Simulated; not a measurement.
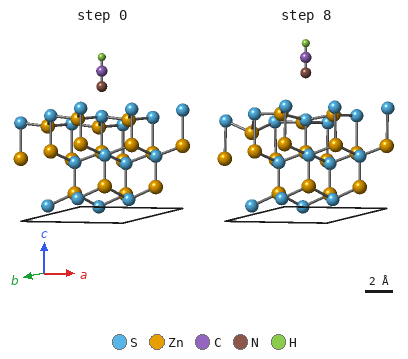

The structure of a slab of composition Zn12HCS12N (cut from the F-43m phase) before (left) and after (right) a constrained relaxation, at one scale.

A ball-and-stick model of the cell of the calculation, outlined in the plane, without the vacuum (origin shifted), seen from a free direction.

Case: 1 HCN a cell, donor, over a top S site. The slab is the (1 1 1) face of ZnS with HCN on it. 12 atoms are held fixed.

All numbers below come from DFT PBE+D3(BJ), scalar-relativistic, plane waves, PAW. Set-up: plane-wave cutoff 420 eV; k-point mesh 3 × 3 × 1; occupations gaussian; smearing width 0.05 eV; no spin polarisation; dipole correction; atoms relaxed in a fixed cell; force threshold 0.04 eV/Å; at most 100 steps.

Q: Summarise the run.

A: The energy falls by 1.336 eV per cell of the calculation in 8 geometry steps. Largest force component: 3.4 eV/Å at the start, 0.026 eV/Å at the end. The H atom moves most: 1.05 Å along the normal (+c). By element the largest moves are H 1.05 Å, C 1.03 Å, N 1.03 Å, Zn 0.49 Å, S 0.25 Å. The lattice vectors keep their values. Among the contacts that change: N–S 2.260 → 3.544 Å, S–Zn 2.692 → 2.438 Å, S–Zn 2.692 → 2.838 Å, S–Zn 2.233 → 2.357 Å. Among the angles between lasting bonds that change: Zn–S–Zn 79.4° → 95.7°, S–Zn–S 116.7° → 101.6°, Zn–S–Zn 79.4° → 65.3°.

Limits of the set-up: the periodic images lie only 7.6 Å apart, so the values are limited by the cell's size.

Time and hardware: the PBE+D3(BJ) relaxation behind this (27 atoms in its input) took 2.5 min of wall time on 4 threads of Intel Xeon 6975P-C (Granite Rapids), with a peak memory of 2.8 GiB. The command was `dft run input.yaml --threads 4 --pin off --max-ram 10240MiB --backend cpu --events-out ev --progress --plain --runs-dir out`. The host was shared, so the time is rough. The program was a development build.
